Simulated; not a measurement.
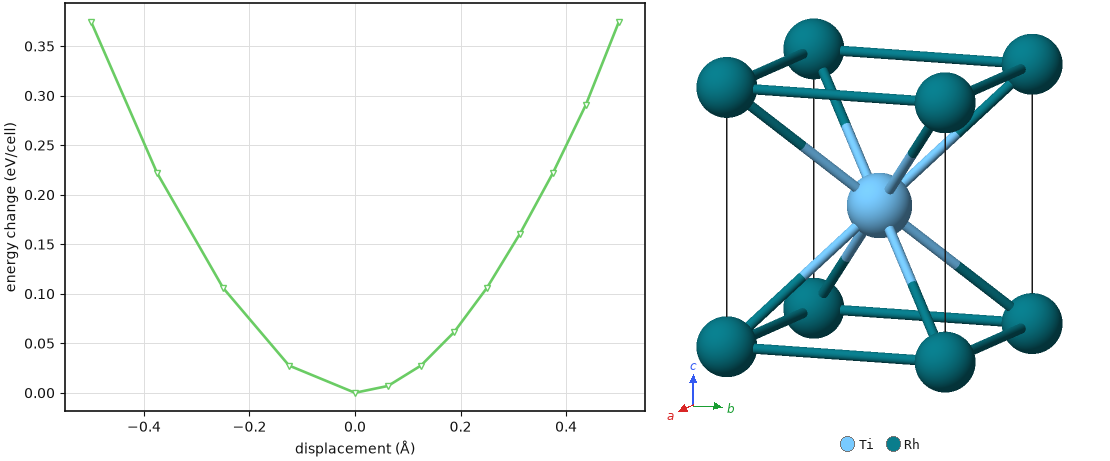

The picture above shows the energy change against displacement for TiRh, space group P4/mmm (No. 123). The cell is drawn beside the plot.

Structure:
```yaml
crystal:
  lattice:
    - [2.98800, 0.00000, 0.00000]
    - [0.00000, 2.98800, 0.00000]
    - [0.00000, 0.00000, 3.35000]
  atoms:
    - { symbol: Ti, position: [0.50000, 0.50000, 0.50000] }
    - { symbol: Rh, position: [0.00000, 0.00000, 0.00000] }
```

Calculation: all atoms of one element of a crystal moved along a line, all else fixed, by plane-wave density functional theory with PAW datasets, free energies less that of the undisturbed cell, pressure positive in compression; scalar-relativistic. Level: PBEsol, no spin polarisation.

| setting | value |
| --- | --- |
| wave cutoff | 420 eV |
| k mesh | 16×16×14 |
| occupations | Gaussian |
| smearing width | 0.15 eV |
| k shift | (0, 0, 0) (mesh steps) |
| start | as given |
| moved element | Ti |
| direction | (0, 1, 0) (Cartesian unit vector) |

The points at displacement −0.375, −0.125, 0.25 and 0.5 follow from computed ones by symmetry.

From this curve and the settings, what does the calculation give for the force along the direction (sum over moved atoms) and pressure at the same points?

The force along the direction (sum over moved atoms) falls from 1.50 eV/Å at displacement −0.5000 Å to −1.50 eV/Å at 0.5000 Å, and changes sign near 0.00 Å. The pressure goes from 4.2 GPa at displacement −0.5000 Å to 4.2 GPa at 0.5000 Å, not monotonically, with a low of −6.7 GPa at 0.0000 Å, and changes sign near −0.38 Å and 0.38 Å.

| displacement (Å) | force along the direction (sum over moved atoms) (eV/Å) | pressure (GPa) |
| --- | --- | --- |
| −0.5000 | 1.50 | 4.2 |
| −0.3750 | 1.03 | 0.0 |
| −0.2500 | 0.80 | −3.6 |
| −0.1250 | 0.43 | −5.9 |
| 0.0000 | 0.00 | −6.7 |
| 0.0625 | −0.22 | −6.5 |
| 0.1250 | −0.43 | −5.9 |
| 0.1875 | −0.63 | −4.9 |
| 0.2500 | −0.80 | −3.6 |
| 0.3125 | −0.93 | −2.0 |
| 0.3750 | −1.03 | 0.0 |
| 0.4375 | −1.20 | 2.0 |
| 0.5000 | −1.50 | 4.2 |

Caveats: reference crystal is not relaxed.

Time and hardware: 9 of the runs behind this (PBEsol single point; inputs of 2 atoms) needed 13 to 31 s of wall time each (median 23 s), on one thread of Arm Neoverse V1 or Arm Neoverse V2. Launch command: `dft run input.yaml --threads 1 --pin off --max-ram 2560MiB --backend cpu --events-out ev --progress --plain --runs-dir out`. The hosts were shared, so the times are rough. The program was a development build.
